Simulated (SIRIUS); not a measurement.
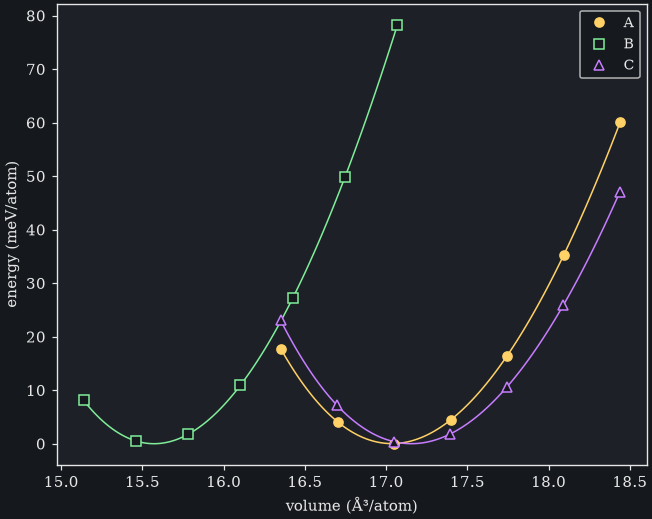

The plot gives the computed energy against volume, with one curve for each compound, for NbAs, NbP and TaAs (all in space group I4_1md (No. 109)). The labels are replaced by letters.

How it was computed, with SIRIUS 7.12.0: all-electron LAPW DFT, no spin polarisation; energies at scaled volumes of the given cell, shape and fractions fixed, counted from the fit's minimum, third-order Birch-Murnaghan fit. Level: PBEsol.

```
       setting                 value
        k mesh              11×11×11
   occupations           Fermi–Dirac
smearing width               0.05 eV
    potentials  all electron FP LAPW
```

Question: Which letter stands for which compound?

Answer: A: TaAs; B: NbP; C: NbAs.

Keep in mind: the atomic fractions, and in a volume scan the shape, are frozen while scaling, which makes layered, chain and framework solids too stiff.

Time and hardware: 3 timed runs behind this (PBEsol equation of state; inputs of 4 atoms) took 24 to 70 min of wall time each, on 2 threads of various AMD EPYC, Arm Neoverse and Intel Xeon processors. The hosts were shared, so the times are rough.
